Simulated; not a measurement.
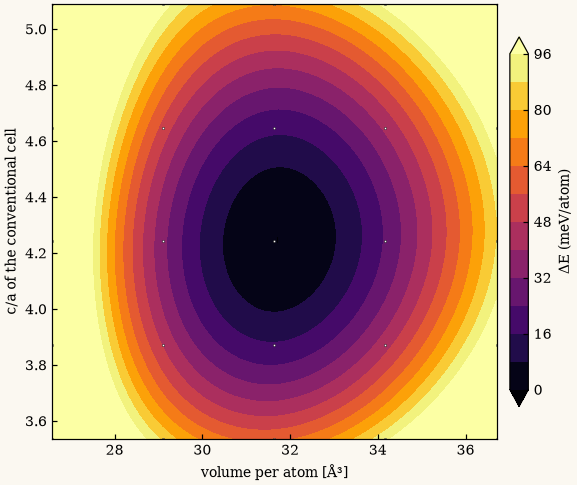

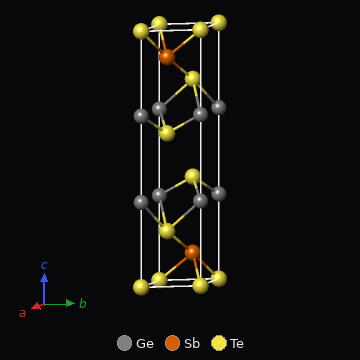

Energy landscape of Ge2Sb2Te5 (P-3m1, No. 164; 9 atoms in the cell). The energy is mapped over volume and the cell's shape. First axis: volume per atom. Second axis: c/a of the conventional cell. Nothing is relaxed (fractional coordinates fixed). The grid has 5 × 5 points. Points are written as (first, second). Energies are in meV/atom, from the lowest grid point. Level of theory: DFT PBE, scalar-relativistic, plane waves, PAW. Settings: cutoff 420 eV, k-mesh 12×12×2 in the order of the run's cell vectors, gaussian smearing 0.03 eV, no spin polarisation.

The picture shows filled contours, dots at the grid points, one colour for all values above the top of the scale. Between grid points the surface is interpolated. The second picture is the structure at the lowest point

> What does the map say about the system?

The lowest grid point is at (31.64 Å³, 4.242). It is the only kind of minimum in the scanned range. The highest grid point, (26.58 Å³, 5.088), lies 213 meV/atom above the lowest. Round the minimum the two coordinates are weakly coupled (coupling −0.06 in units of the two stiffnesses).

The values on the grid:

| c/a of the conventional cell ↓, volume per atom → | 26.58 | 29.11 | 31.64 | 34.17 | 36.71 |
| --- | --- | --- | --- | --- | --- |
| 5.088 | 213 | 100 | 72 | 98 | 160 |
| 4.646 | 177 | 53 | 18 | 42 | 103 |
| 4.242 | 159 | 34 | 0 | 25 | 88 |
| 3.873 | 167 | 47 | 17 | 45 | 110 |
| 3.536 | 195 | 86 | 62 | 94 | 161 |

Each point was launched as `dft run input.yaml --threads 2 --pin off --max-ram 4096MiB --backend cpu --events-out ev --progress --plain --runs-dir out`. Time for the 25 points that were run: 20 min on 2 threads of Arm Neoverse N1, with other jobs on the host.

PAW datasets: the set soft_1.
